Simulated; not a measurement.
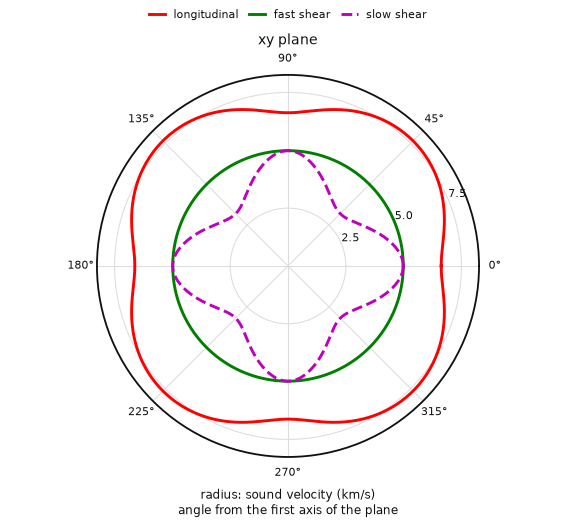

The figure shows the sound velocities against the direction of travel in the xy plane, from the elastic constants and the density for GaN, space group F-43m (No. 216).

Starting cell:
```yaml
crystal:
  lattice:
    - [0.00000, 2.25350, 2.25350]
    - [2.25350, 0.00000, 2.25350]
    - [2.25350, 2.25350, 0.00000]
  atoms:
    - { symbol: Ga, position: [0.00000, 0.00000, 0.00000] }
    - { symbol: N, position: [0.25000, 0.25000, 0.25000] }
```

How it was computed, with an electronic-structure code: plane-wave DFT, no spin polarisation; elastic constants in Voigt order on the axes of the given cell. Level: PBEsol.

k mesh 9×9×9; occupations fixed; potentials built-in PAW; wave cutoff 420 eV; density cutoff 1680 eV; program settings xc grid level 2, xc grid task forces.

### How fast does sound travel along the Cartesian axes?

Along x the longitudinal wave runs at 6.62 km/s and the transverse ones at 4.98 and 4.98 km/s, the same along y and z; along x + y they run at 7.65, 4.98 and 3.20 km/s (density 6.07 g/cm³).

Timing: the PBEsol elastic-constant run behind this (2 atoms in its input) took 12 s of wall time on 2 threads of Arm Neoverse V2, with a peak memory of 0.35 GiB. The host was shared with other jobs. The program was a development build.
